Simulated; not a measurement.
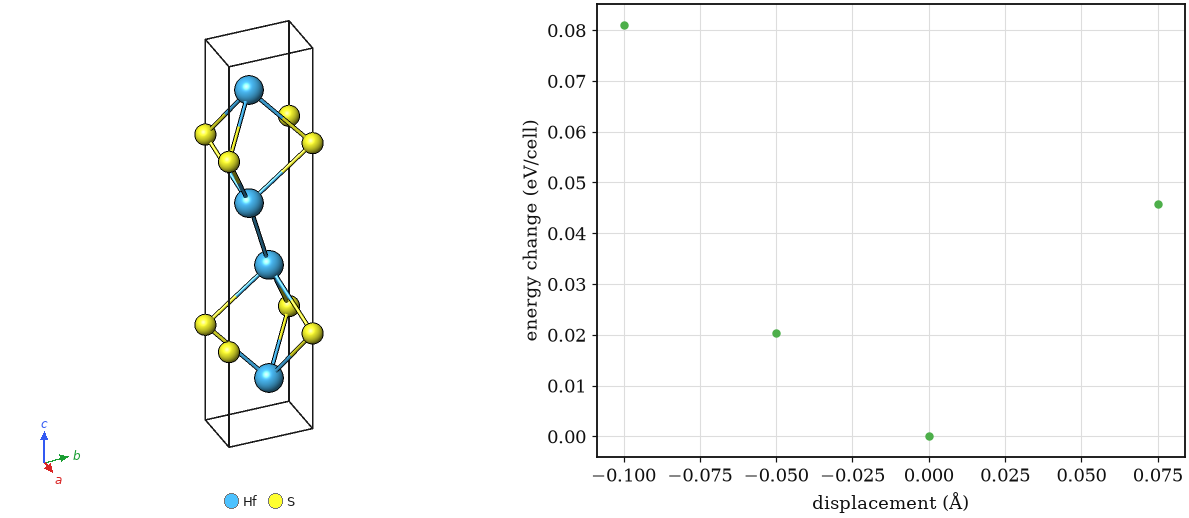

The picture above shows the energy change against displacement for Hf₂S, space group P6_3/mmc (No. 194). The cell is drawn beside the plot.

The given structure:
```yaml
crystal:
  lattice:
    - [3.34653, 0.00000, 0.00000]
    - [-1.67327, 2.89818, 0.00000]
    - [0.00000, 0.00000, 11.66424]
  atoms:
    - { symbol: Hf, position: [0.66667, 0.33333, 0.89862] }
    - { symbol: Hf, position: [0.33333, 0.66667, 0.39862] }
    - { symbol: Hf, position: [0.66667, 0.33333, 0.60138] }
    - { symbol: Hf, position: [0.33333, 0.66667, 0.10138] }
    - { symbol: S, position: [0.00000, 0.00000, 0.75000] }
    - { symbol: S, position: [0.00000, 0.00000, 0.25000] }
```

How it was computed, with an electronic-structure code: all atoms of one element of a crystal moved along a line, all else fixed, by plane-wave density functional theory with PAW datasets, free energies less that of the undisturbed cell, pressure positive in compression; scalar-relativistic. Level: PBEsol, no spin polarisation.

wave cutoff 420 eV; k mesh 18×18×4; occupations Gaussian; smearing width 0.15 eV; k shift (0, 0, 0) (mesh steps); start relaxed; moved element S; direction (−0.5, −0.866, 0) (Cartesian unit vector).

From this curve and the settings, what does the calculation give for the force along the direction (sum over moved atoms) and pressure at the same points?

The force along the direction (sum over moved atoms) falls from 1.62 eV/Å at displacement −0.100 Å to −1.22 eV/Å at 0.075 Å, and changes sign near 0.000 Å. The pressure goes from 0.293 GPa at displacement −0.100 Å to 0.169 GPa at 0.075 Å, not monotonically, with a low of 0.008 GPa at 0.000 Å.

```tsv
displacement (Å)	force along the direction (sum over moved atoms) (eV/Å)	pressure (GPa)
-0.100	1.62	0.293
-0.050	0.81	0.080
0.000	0.00	0.008
0.075	-1.22	0.169
```

Run times: 4 of the runs behind this (PBEsol single point; inputs of 6 atoms) needed 1.8 to 7.9 min of wall time each, on one thread of Arm Neoverse N1. Launch command: `dft run input.yaml --threads 1 --pin off --max-ram 2560MiB --backend cpu --events-out ev --progress --plain --runs-dir out`. The hosts were shared, so the times are rough. The program was a development build.
